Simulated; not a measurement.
System: HfH₂, space group I4/mmm (No. 139).

Structure:
```yaml
crystal:
  lattice:
    - [3.49121, 0.00000, 0.00000]
    - [0.00000, 3.49121, 0.00000]
    - [0.00000, 0.00000, 4.30843]
  atoms:
    - { symbol: Hf, position: [0.00000, 0.00000, 0.00000] }
    - { symbol: Hf, position: [0.50000, 0.50000, 0.50000] }
    - { symbol: H, position: [0.00000, 0.50000, 0.25000] }
    - { symbol: H, position: [0.50000, 0.00000, 0.25000] }
    - { symbol: H, position: [0.50000, 0.00000, 0.75000] }
    - { symbol: H, position: [0.00000, 0.50000, 0.75000] }
```

Calculation: energy, stress and cell of a relaxed crystal along a series of strains, atoms and what the cell freedom names relaxed within the symmetry; stress is positive in compression; plane waves with PAW datasets, Γ-centred k mesh; energies extrapolated to zero smearing. Level: PBE, no spin polarisation.

- wave cutoff: 420 eV
- k mesh: 10×10×8
- occupations: Gaussian
- smearing width: 0.1 eV
- strain kind: biaxial in the ab plane
- cell freedom: length and tilt of c free

The stress yy equals the stress xx.

What does the calculation give for the energy change, volume change, c/a and stress xx against strain? The strain takes the values −3, −2, −1, 0, 1, 2, 3 %.

The energy rises on both sides of the starting structure, which is therefore a minimum along this path. The energy change is 8.68 meV/atom at strain −3 % and 9.14 meV/atom at 3 %; the lowest computed point is at strain 0 % (0.00 meV/atom). The volume change rises from −1.07 % at strain −3 % to 2.37 % at 3 %. The c/a falls from 1.3377 at strain −3 % to 1.1562 at 3 %. The stress xx falls from 3.50 GPa at strain −3 % to −6.11 GPa at 3 %, and changes sign near 0 %.

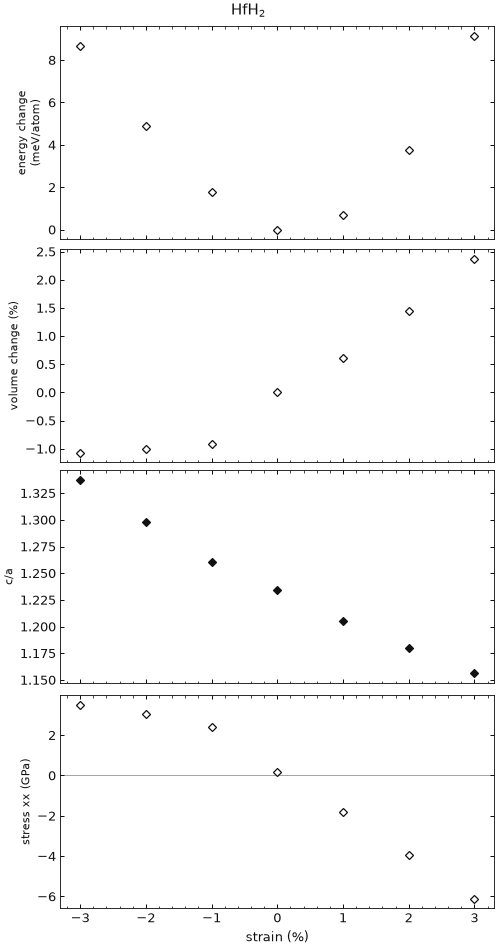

Limits of the calculation: given cell holds a small stress on this mesh.

Wall time of the runs with 6 atoms in the input: PBE single point, 9.5 s; PBE cell relaxation (6 runs), 45 to 78 s each. They ran on one thread (processor not recorded). The times give a sense of scale, and aren't a controlled comparison. The program was a development build.
